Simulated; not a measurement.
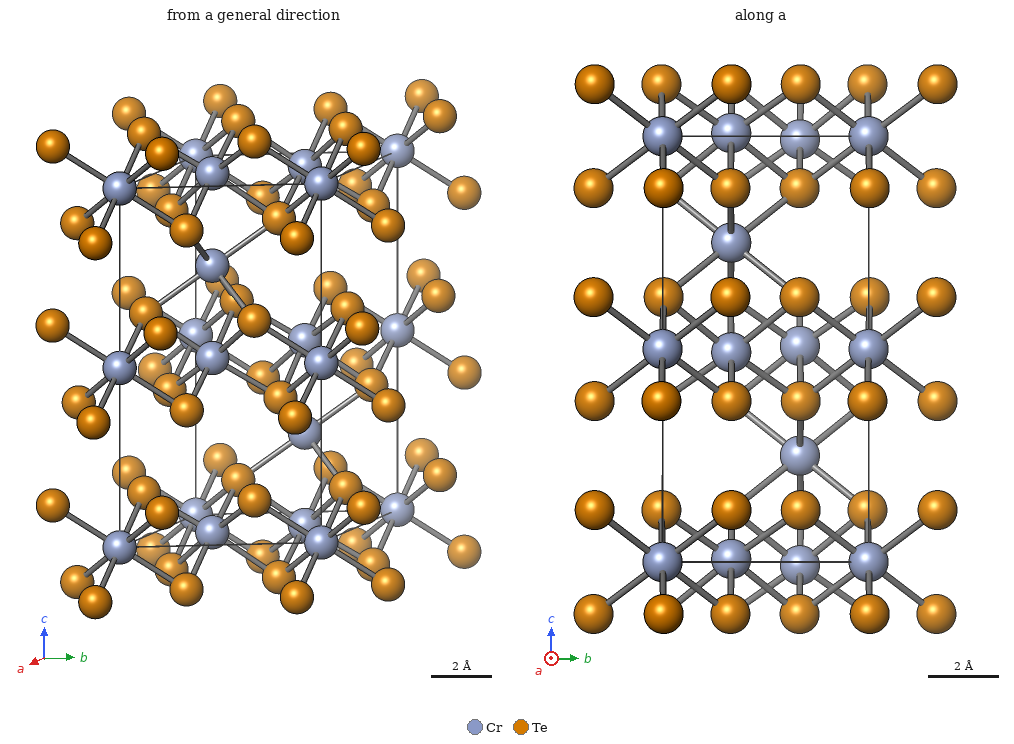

Crystal structure, ball-and-stick style, seen from a general direction and along the a axis. The box is the conventional unit cell; atoms on or close to its faces, edges and corners are drawn wherever they repeat. A few atoms beyond the faces are included.

The box has a = 6.89 Å, b = 6.89 Å, c = 12.33 Å, α = 90.00°, β = 90.00°, γ = 120.00°.

Bond cut-offs: Cr–Te up to 3.44 Å (cut-off distances).

The composition is Cr$_{2}$Te$_{3}$.

Which of the 230 space groups is it?

Answer. P-31c (No. 163), with Cr on 2c, Cr on 2b, Cr on 4f and Te on 12i.

Give the coordination environment of Cr.

Answer. Each Cr has six Te in an octahedral arrangement at about 2.7 to 2.8 Å.

What does the coordination shell of Te look like?

Answer. Each Te has four Cr at about 2.7 to 2.8 Å.

In how many dimensions do the bonds extend?

Answer. The bonds build a three-dimensional framework.

Origin of the cell: a structure listed in the Materials Project. A relaxation with the program, DFT PBE, scalar-relativistic, plane waves, PAW gave the geometry drawn.

The PBE cell relaxation behind this (20 atoms in its input) needed 15 min of wall time on 4 threads of Intel Xeon Platinum 8259CL (Skylake/Cascade Lake), with a peak memory of 4.5 GiB. The host was shared, and the program was a development build.
